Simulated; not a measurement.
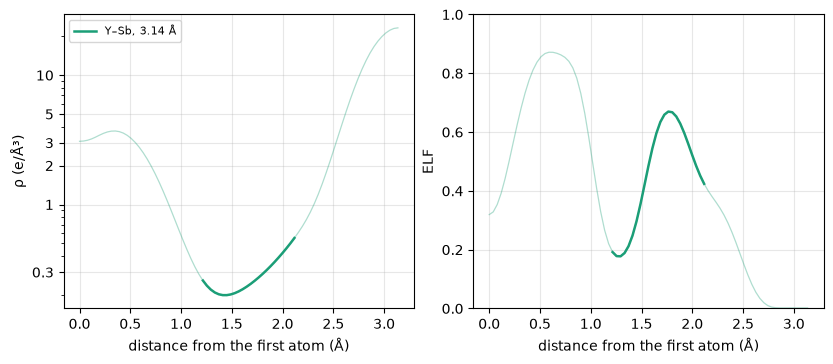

Figure 1: YSb. Valence electron density and electron localisation function along straight lines between neighbouring atoms. Thin, pale parts lie inside the atomic spheres.

Space group Fm-3m; computed pressure about −2 GPa in this cell.

The calculation used an electronic-structure code, Kohn-Sham DFT of a periodic cell, HSE03, built-in PAW.

The density is the valence pseudo-density of a PAW calculation; it isn't the true density close to the nuclei.

```cif
data_structure
_symmetry_space_group_name_H-M 'P 1'
_symmetry_Int_Tables_number 1
_cell_length_a 6.2715
_cell_length_b 6.2715
_cell_length_c 6.2715
_cell_angle_alpha 90.000
_cell_angle_beta 90.000
_cell_angle_gamma 90.000
_cell_volume 246.66
loop_
_atom_site_label
_atom_site_type_symbol
_atom_site_fract_x
_atom_site_fract_y
_atom_site_fract_z
_atom_site_occupancy
Sb1 Sb 0.00000 0.00000 0.00000 1
Sb2 Sb 0.50000 0.50000 0.00000 1
Sb3 Sb 0.50000 0.00000 0.50000 1
Sb4 Sb 0.00000 0.50000 0.50000 1
Y1 Y 0.50000 0.00000 0.00000 1
Y2 Y 0.00000 0.50000 0.00000 1
Y3 Y 0.00000 0.00000 0.50000 1
Y4 Y 0.50000 0.50000 0.50000 1
```

What can be read from the curves?

Answer. Y–Sb (3.14 Å): ρ is about 0.21 e/Å³ halfway; the ELF peaks at about 0.65 in the valence shell of Sb, 1.4 Å from its nucleus, and drops to about 0.20 between the two atoms.

The HSE03 single point behind this (2 atoms in its input) took 13 s of wall time on one thread of AMD EPYC 9R45 (Zen 5). Launch command: `dft run input.yaml --threads 1 --pin off --max-ram 2560MiB --backend cpu --events-out ev --progress --plain --runs-dir out`. The host was shared, and the program was a development build.
